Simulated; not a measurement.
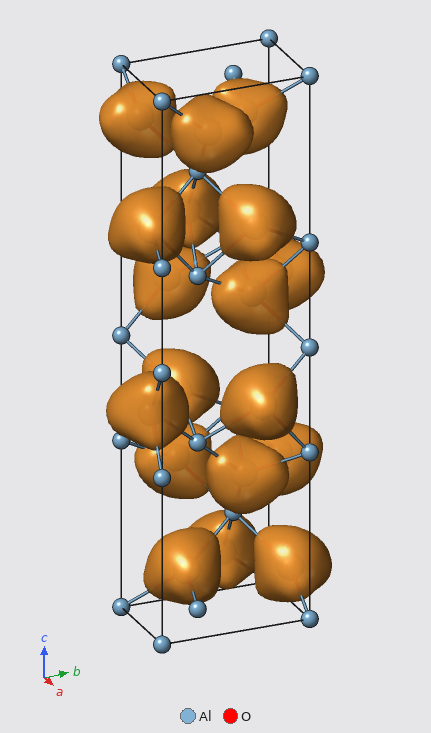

*Al₂O₃. Isosurface of the ELF at 0.65 (orange), seen slightly off an axis. Core shells and regions of very low density are left out. Sticks mark near contacts.*

Space group R-3; a cell that goes back to a database of computed crystals (as listed there, or changed since), not necessarily the ambient phase; computed pressure about −4 GPa in this cell.

Level of theory: Kohn-Sham DFT of a periodic cell, LDA, built-in PAW.

Core electrons are frozen (PAW), and the valence fields are smoothed inside the atomic spheres.

Question: What do the ELF domains correspond to?

Answer: At this value the surface marks out 18 regions on O in which the atom's valence shell and bonds are merged, counted in one cell of 30 atoms. Any copies at cell faces, edges or corners count once. Profiles from the grid: Al–O (1.83 Å): the ELF peaks at about 0.85 in the valence shell of O, 0.7 Å from its nucleus, and is about 0.80 at the midpoint. Al–O (1.91 Å): the ELF peaks at about 0.85 in the valence shell of O, 0.7 Å from its nucleus, and is about 0.80 at the midpoint.

The LDA band structure behind this (10 atoms in its input) took 16 s of wall time on 4 threads of Intel Xeon at 2.5 GHz (Skylake/Cascade Lake), with a peak memory of 0.58 GiB. The host was shared with other jobs. The program was a development build.
